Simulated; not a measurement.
# TiAl: 6 runs along one coordinate

System: TiAl (I4mm, 8 atoms in the cell).
Method: DFT PBEsol, scalar-relativistic, plane waves, PAW, no spin polarisation.

The 6 runs differ only in the geometry, by a shift of atoms along one path in a fixed cell. The shift s is measured from run 4: Al5 moves along the Cartesian direction (0.00, 0.00, 1.00). The structure derives from a Materials Project entry.

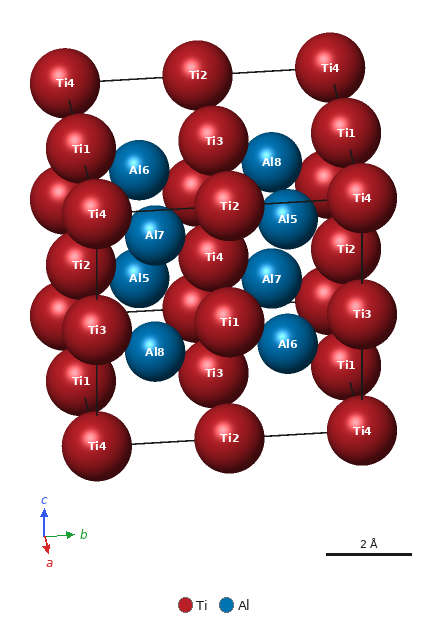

Figure 1. The structure of run 4 (spheres-only view of the cell 2 times as large as that of the calculation, set on its symmetry axes, seen at an oblique angle; atoms are numbered from 1 in the order of the input).

### Input of run 4
```yaml
crystal:
  lattice:
    - [-3.1564740774, 3.1564740774, 3.1564740774]
    - [3.1564740774, -3.1564740774, 3.1564740774]
    - [3.1564740774, 3.1564740774, -3.1564740774]
  atoms:
    - { symbol: Ti, position: [0.0, 0.5, 0.5] }
    - { symbol: Ti, position: [0.5, 0.0, 0.5] }
    - { symbol: Ti, position: [0.5, 0.5, 0.0] }
    - { symbol: Ti, position: [0.0, 0.0, 0.0] }
    - { symbol: Al, position: [0.535641034, 0.535641034, 0.5] }
    - { symbol: Al, position: [0.0, 0.0, 0.5] }
    - { symbol: Al, position: [0.0, 0.5, 0.0] }
    - { symbol: Al, position: [0.5, 0.0, 0.0] }
basis:
  ecutwfc: 420
kpoints:
  mp_grid: { grid: [14, 14, 14] }
hamiltonian:
  xc: pbesol
scf:
  occupations: { method: gaussian, width: 0.15 }
output:
  forces: true
  stress: true
  eigenvalues: true
```

Command:
```bash
dft run input.yaml --threads 1 --pin off --max-ram 2560MiB --backend cpu --events-out ev --progress --plain --runs-dir out
```

Run 2 differs from it as follows:
```diff
-    - { symbol: Al, position: [0.535641034, 0.535641034, 0.5] }
+    - { symbol: Al, position: [0.4762393106, 0.4762393106, 0.5] }
```

### Results, with one run withheld

| run | shift s of Al5 (Å) | free energy per atom, from the lowest run given (meV) | pressure (GPa) | force along the path (eV/Å) |
| --- | --- | --- | --- | --- |
| 1 | −0.6750 | 83.04 | 2.35 | 2.937 |
| 2 | −0.3750 | ? | ? | ? |
| 3 | −0.1500 | 0.00 | 0.08 | −0.532 |
| 4 | 0.0000 | 19.66 | 0.60 | −1.551 |
| 5 | 0.0750 | 36.45 | 1.05 | −2.028 |
| 6 | 0.1500 | 57.62 | 1.64 | −2.486 |

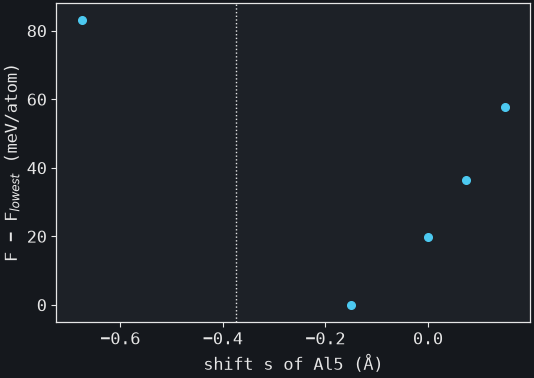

Figure 2. Free energy per atom of the runs given; the dotted line marks run 2.

Estimate the energy of run 2 from the others.

A cubic polynomial in the coordinate, fitted to the 5 runs given, misses them by at most 0.03 meV per atom. With x = s + 0.1200, it reads F = 2.4455 + 94.219 x + 415.7 x² − 28.316 x³ (meV per atom). At run 2 it gives 5.92 meV per atom, and the run itself gives 7.44. The slope of the fit gives a force −dF/ds of 0.986 eV/Å along the path (summed over the atoms that move), and the printed forces give 1.052 eV/Å. The fit has its minimum at s = −0.2320 Å. So low a polynomial doesn't follow these energies more closely.

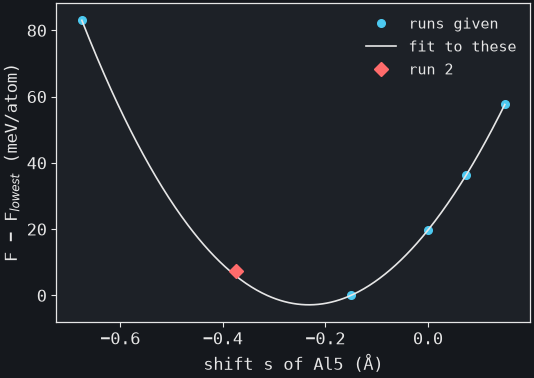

Figure 3. The fit and the withheld run.

### Output, shortened to warnings, some set-up lines, iterations and results (run 2)
```
Basis set: ecut = 420 eV, 2491 PW (Γ), exchange–correlation on 80×80×80 points (8 copies of the dense FFT grid, shifted against one another)
Symmetry: 8 space group operations
k-points: 244 of 2744 (time reversal used)
Initial density: superposition of atomic densities (neutral atoms: chi_scale 0, normalization atom), corrected by the library's trained network
[...]
SCF iter   1: F=—  HF=-11995.928020 eV  |F-HF|=—  |Δ(HF+E_count)|=         —  Δρ=5.14e-3  dr2=5.22e-2  ethr=1.77e-3  ⟨swp⟩=5.5  Hψ=37613  notcnv=0
SCF iter   2: F=—  HF=-11995.917306 eV  |F-HF|=—  |Δ(HF+E_count)|=   1.07e-2  Δρ=2.79e-3  dr2=1.24e-2  ethr=8.70e-5  ⟨swp⟩=2.0  Hψ=12351  notcnv=0
SCF iter   3: F=—  HF=-11995.913687 eV  |F-HF|=—  |Δ(HF+E_count)|=   3.62e-3  Δρ=7.28e-4  dr2=1.29e-3  ethr=2.07e-5  ⟨swp⟩=2.2  Hψ=12310  notcnv=0
SCF iter   4: F=—  HF=-11995.913319 eV  |F-HF|=—  |Δ(HF+E_count)|=   3.68e-4  Δρ=2.23e-4  dr2=4.82e-5  ethr=2.14e-6  ⟨swp⟩=2.0  Hψ=12853  notcnv=0
SCF iter   5: F=—  HF=-11995.913306 eV  |F-HF|=—  |Δ(HF+E_count)|=   1.29e-5  Δρ=3.58e-5  dr2=1.74e-6  ethr=8.03e-8  ⟨swp⟩=2.3  Hψ=13574  notcnv=0
SCF iter   6: F=-11995.913305 eV  HF=-11995.913305 eV  |F-HF|=2.85e-8  |Δ(HF+E_count)|=   7.09e-7  Δρ=8.44e-6  dr2=5.90e-8  ethr=1.67e-10  ⟨swp⟩=5.1  Hψ=36637  notcnv=0
SCF 1 converged in 6 iterations: F = -11995.913305 eV  dr2 = 5.90e-8
SCF converged after 6 iterations
Free energy (F): -11995.913305 eV
Harris-Foulkes:  -11995.913305 eV  (|F-HF|=2.85e-8)
Internal energy: -11995.805901 eV  (E = F + TS)
E sigma→0 (E₀):  -11995.859603 eV
Entropy (-TS):   -0.107404 eV (-13.426 meV/atom)
Fermi energy:    11.631997 eV
--- Per-component energies (eV) ---
  E_band       = -633.154129
  E_kinetic    = 1189.286711
  E_local      = -4046.655352  (includes V_loc(G=0)·N_el)
  E_nonlocal   = 83.006398
  E_hartree    = 1724.207106
  E_xc         = -547.793937
  E_vxc        = -607.019329  (∫ρ·V_xc dr)
  E_paw        = -5911.866191  (= ΣΔE_a)
  E_vpaw       = -700.186456  (= ΣTr[D̂ρ^β])
  E_aug_tail   = 0.000436  (compensation charges beyond the density's cutoff)
  E_ewald      = -4486.625166
  E_core_change = 0.634093  (= ΣΔE_core)
  E_smearing   = -0.107404  (= −TS)
  E_closure    = -0.000000  (closes the sum)
  Σ components = -11995.913305   (vs F -11995.913305, Δ=0.00e0)
--- Forces (eV/Å), atoms counted from 1 ---
  atom   1  Ti     0.31661605    -0.31661605    -0.24337537
  atom   2  Ti    -0.31661605     0.31661605    -0.24337537
  atom   3  Ti     0.31661605     0.31661605    -0.24337537
  atom   4  Ti    -0.31661605    -0.31661605    -0.24337537
  atom   5  Al     0.00000000     0.00000000     1.05180924
  atom   6  Al    -0.00000000    -0.00000000     0.02656447
  atom   7  Al    -0.00000000     0.00000000    -0.05243195
  atom   8  Al     0.00000000    -0.00000000    -0.05243195
  max |Σ_I F_I| component: 8.32e-6 eV/Å
--- Stress (GPa, compression-positive) ---
        0.398322      -0.000000       0.000000
       -0.000000       0.398322       0.000000
       -0.000000       0.000000       0.017326
  P = ⅓ Tr σ = 0.2713 GPa (2.713 kbar)
```

Time and hardware: 6 timed runs behind this (PBEsol single point; inputs of 8 atoms) took 36 to 40 s of wall time each (median 38 s), on one thread of AMD EPYC 9R45 (Zen 5). The hosts were shared, so the times are rough. The program was a development build.
